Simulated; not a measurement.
Start from this file.

```yaml
crystal:
  lattice:
    - [3.55695, 0.00000, 0.00000]
    - [-1.77848, 3.08041, 0.00000]
    - [0.00000, 0.00000, 23.70473]
  atoms:
    - { symbol: Mo, position: [0.00000, 0.00000, 0.00023] }
    - { symbol: Te, position: [0.33333, 0.66667, 0.25729] }
    - { symbol: Te, position: [0.66667, 0.33333, 0.07648] }
    - { symbol: Mo, position: [0.66667, 0.33333, 0.33356] }
    - { symbol: Te, position: [0.00000, 0.00000, 0.59062] }
    - { symbol: Te, position: [0.33333, 0.66667, 0.40981] }
    - { symbol: Mo, position: [0.33333, 0.66667, 0.66689] }
    - { symbol: Te, position: [0.66667, 0.33333, 0.92396] }
    - { symbol: Te, position: [0.00000, 0.00000, 0.74315] }
```

What crystal do these data define?

Answer. The formula is Te₂Mo. The lattice is rhombohedral (trigonal R) and the space group R3m (No. 160). Counting shared atoms by their share gives 6 Te, 3 Mo, or 9 atoms. The polyhedra are MoTe6 trigonal prisms; they share edges. The neighbours of Mo are six Te in a trigonal prismatic arrangement at 2.74 Å. About every Te there are three Mo in a trigonal pyramidal arrangement at 2.74 Å. The bonds build Te2Mo layers parallel to (001).

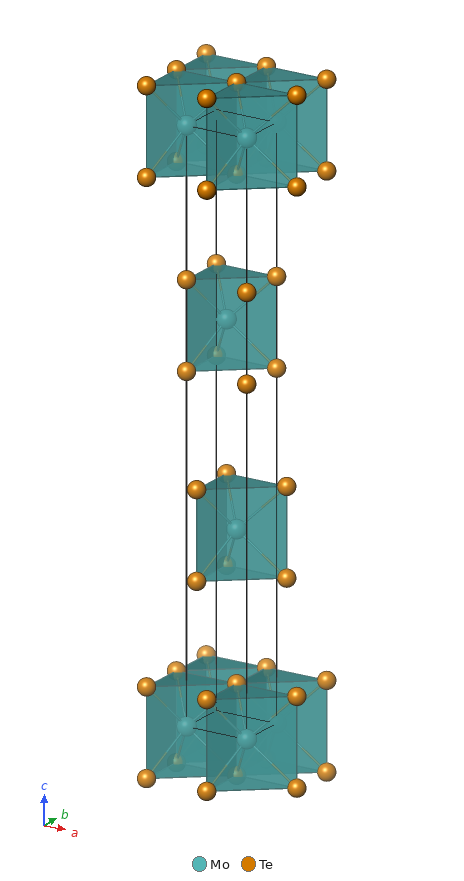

Shown here is a polyhedral view of the crystal, taken slightly off an axis. Lines trace the edges of the conventional unit cell. A few atoms beyond the faces are included.

The model was built from a structure listed in the Materials Project, with elements exchanged, so it need not be a known form of the compound. Earlier steps of the study may have refined or changed the cell and positions. An electronic-structure calculation with the program was run on it.

Run time: the run behind this (3 atoms in its input, 3 SCF iterations) took 39 s on one thread of Intel Xeon 6975P-C (Granite Rapids), with a peak memory of 0.65 GiB. Command: `dft run input.yaml --threads 1 --pin off --max-ram 2560MiB --backend cpu --events-out ev --progress --plain --runs-dir out`. The host was shared, and the program was a development build.
